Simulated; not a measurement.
**Ni3Se2: density, localisation and related maps**

The calculation's input:

```
crystal:
  lattice:
    - [2.9888469462, 1.725611589, 2.4018802049]
    - [-2.9888469462, 1.725611589, 2.4018802049]
    - [0.0, -3.4512231779, 2.4018802049]
  atoms:
    - { symbol: Ni, position: [0.0, 0.2473008115, 0.7526991885] }
    - { symbol: Ni, position: [0.7526991885, 0.0, 0.2473008115] }
    - { symbol: Ni, position: [0.2473008115, 0.7526991885, 0.0] }
    - { symbol: Se, position: [0.257341162, 0.257341162, 0.257341162] }
    - { symbol: Se, position: [0.742658838, 0.742658838, 0.742658838] }
basis:
  ecutwfc: 500
kpoints:
  mp_grid: { grid: [12, 12, 12] }
  band_path:
    path:
      - [[0.0, 0.0, 0.0], [0.5, 0.0, 0.0], [0.5, -0.5, 0.5], [0.48956465, -0.51043535, 0.48956465]]
      - [[0.48956465, 0.48956465, 0.48956465], [0.0, 0.0, 0.0], [0.5, -0.5, 0.0]]
    npoints: 14
hamiltonian:
  xc: r2scan
scf:
  occupations: { method: gaussian, width: 0.1 }
  n_extra_bands: 12
output:
  forces: true
  stress: true
  eigenvalues: true
  populations: true
  dos: { projected: true, de: 0.02, nscf_kmesh: { grid: [18, 18, 18] } }
  bader: true
  write_density: true
  write_potential: true
  elf: true
  volumetric_format: npy
```

Run with:

```sh
dft run input.yaml --threads 1 --pin off --max-ram 2560MiB --backend cpu --events-out ev --progress --plain --runs-dir out
```

Below, planes, directions and counts refer to the conventional cell (a = 5.98 Å, b = 5.98 Å, c = 7.21 Å, α = 90.00°, β = 90.00°, γ = 120.00°).

Space group R32; computed without spin polarisation.

All numbers below come from DFT r2SCAN, scalar-relativistic, plane waves, PAW.

In a PAW calculation such maps are meaningful between the atoms, not at the nuclei.

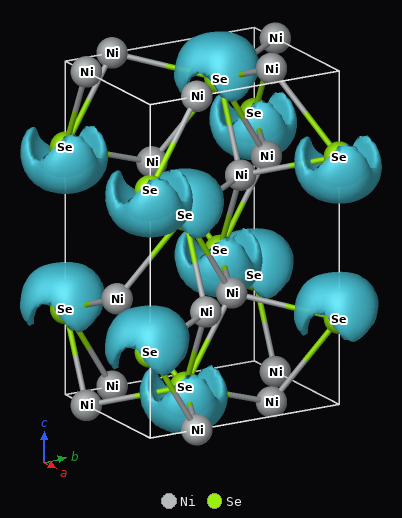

Figure 1. Isosurface of the electron localisation function at 0.75 (cyan), seen slightly off an axis. Only the valence region is drawn (cores and ρ < 0.01 e/Å³ removed). Sticks mark near contacts.

Question: Identify the bonds, lone pairs and shells in this picture.

Answer: At this value the surface marks out six regions wrapped around Se (the valence shell of each), counted in one cell of 15 atoms. Any copies at cell faces, edges or corners count once.


Ni–Se (2.36 Å): the ELF is about 0.50 at the midpoint.

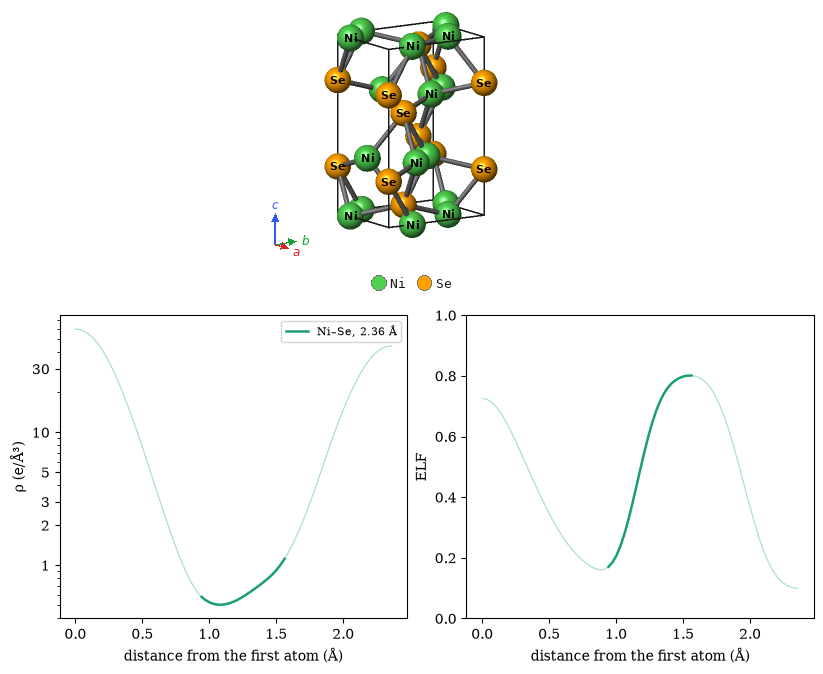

Figure 2. Valence pseudo-density and ELF along straight lines between neighbouring atoms. Thin, pale parts lie inside the atomic spheres. The structure is drawn too.

Question: What can be read from the curves?

Answer: Ni–Se (2.36 Å): the density is about 0.53 e/Å³ at the midpoint; the ELF is about 0.50 at the midpoint.

Question: Which way does charge flow, and how much by Bader's partition?

Answer: Electrons move from Ni towards Se. Bader charges: Ni +0.28 and Se −0.42 e.

Question: Metal or insulator at this level of theory?

Answer: It has no gap at the Fermi level in this calculation; for some compounds with open d or f shells that is a failure of the functional, or of the magnetic order tried, and not a property.

The r2SCAN single point behind this (5 atoms in its input) needed 12 min of wall time on one thread of Arm Neoverse V1, with a peak memory of 1.8 GiB. The host was shared with other jobs. The program was a development build.
